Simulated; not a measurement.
System: Cs.

Input

```
crystal:
  lattice:
    - [-3.0553783252, 3.0553783252, 3.0553783252]
    - [3.0553783252, -3.0553783252, 3.0553783252]
    - [3.0553783252, 3.0553783252, -3.0553783252]
  atoms:
    - { symbol: Cs, position: [0.0, 0.0, 0.0] }
basis:
  ecutwfc: 420
kpoints:
  mp_grid: { grid: [10, 10, 10] }
hamiltonian:
  xc: pbe
scf:
  occupations: { method: gaussian, width: 0.1 }
output:
  forces: true
  stress: true
  eigenvalues: true
  write_density: true
  write_potential: true
  elf: true
  volumetric_format: npy
relax:
  adjacent_minimum: "off"
  f_tol: 0.01
  max_steps: 60
  cell: { stress_tol: 0.1 }
```

Run with:

```sh
dft run input.yaml --threads 1 --pin off --max-ram 2560MiB --backend cpu --events-out ev --progress --plain --runs-dir out
```

Below, planes, directions and counts refer to the conventional cell (a = 6.11 Å, b = 6.11 Å, c = 6.11 Å, α = 90.00°, β = 90.00°, γ = 90.00°).

The fields are those of the relaxed geometry.

Space group Im-3m; computed without spin polarisation.

These are results of an electronic-structure code, DFT PBE, scalar-relativistic, plane waves, PAW, not measurements.

Question: What will maps of the valence pseudo-density and electron localisation function show?

Answer: Cs–Cs (5.29 Å): the density is about 0.01 e/Å³ at the midpoint; the ELF is about 0.10 at the midpoint: no shared electron pair shows on this line.

Question: Metal or insulator at this level of theory?

Answer: It has no gap at the Fermi level in this calculation.

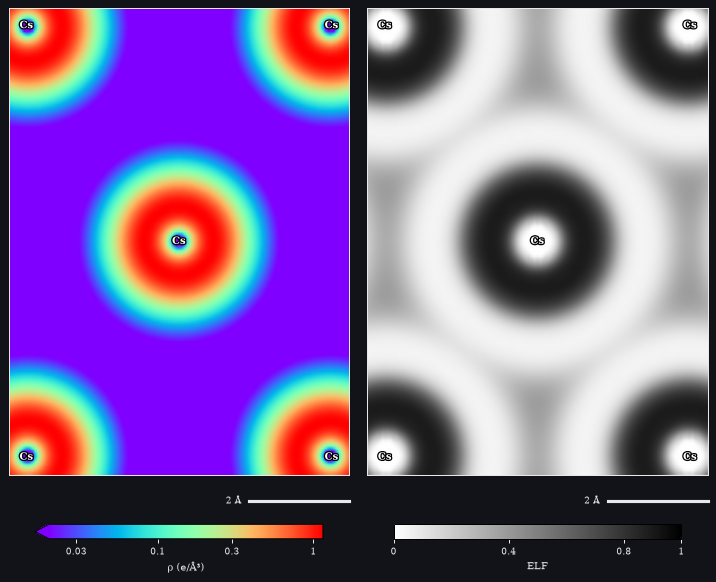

Computed valence pseudo-density and electron localisation function on the (110) plane of the conventional cell, in this order. 

Core electrons are frozen (PAW), and the valence fields are smoothed inside the atomic spheres.

Timing: the PBE cell relaxation behind this took 5.5 s of wall time on one thread of Arm Neoverse V2, with a peak memory of 0.37 GiB. The host was shared with other jobs. The program was a development build.
